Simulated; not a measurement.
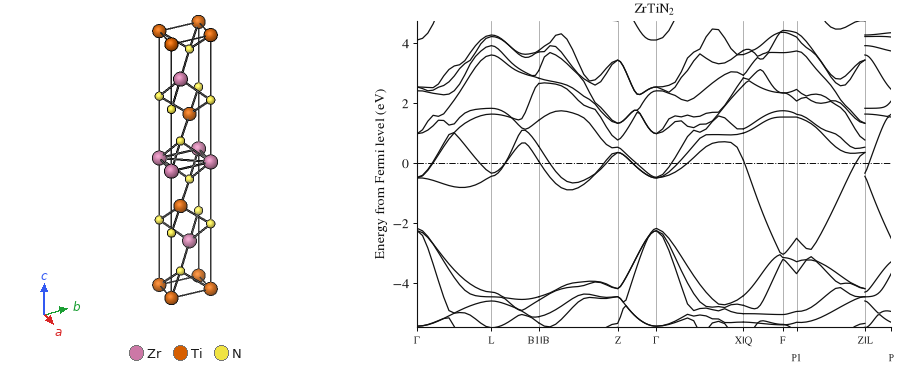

Band structure, beside the structure. Energies are counted from the Fermi level.

Calculation on ZrTiN2, space group R-3m (No. 166), 4 atoms in the primitive cell; a = 3.148 Å, c = 15.354 Å (hexagonal axes).

PBEsol, built-in PAW, no spin polarisation, no spin-orbit coupling, 8×8×8 k mesh, 420 eV cutoff, Fermi-Dirac smearing of 0.05 eV.

> Does this material conduct, going by its bands?

A metal: 3 bands cross the Fermi level along this path.

> Which levels at P1 lie nearest to the Fermi level?

At P1 the nearest levels lie 2.51 eV below and 1.53 eV above the Fermi level.

> On which lines of the path do bands cross the Fermi level?

Bands cross the Fermi level on Γ–L, L–B1, B–Z, Z–Γ, Γ–X, Q–F, P1–Z and L–P, and not on F–P1.

The PAW data sets were made with another functional. The k mesh is thin for a metal, so its Fermi level is uncertain. The cell is at −10 GPa in this functional. The cell comes from a database of computed structures, and whether it is the stable form of this composition wasn't checked. In reduced coordinates of the cell that was run, L is (0.5, 0, 0), B1 is (0.5, 0.188, −0.188), B is (0.812, 0.5, 0.188), Z is (0.5, 0.5, 0.5), X is (0.344, 0, −0.344), Q is (0.656, 0.344, 0), F is (0.5, 0.5, 0), P1 is (0.656, 0.656, 0.188) and P is (0.812, 0.344, 0.344).

The PBEsol band structure behind this (4 atoms in its input) took 2.1 s (wall time) on 2 threads of Intel Xeon 6975P-C (Granite Rapids), with a peak memory of 0.42 GiB. Command: `dft run input.yaml --threads 2 --pin off --max-ram 5632MiB --backend cpu --events-out ev --progress --plain --runs-dir out`. The host was shared, so the time is rough. The program was a development build.
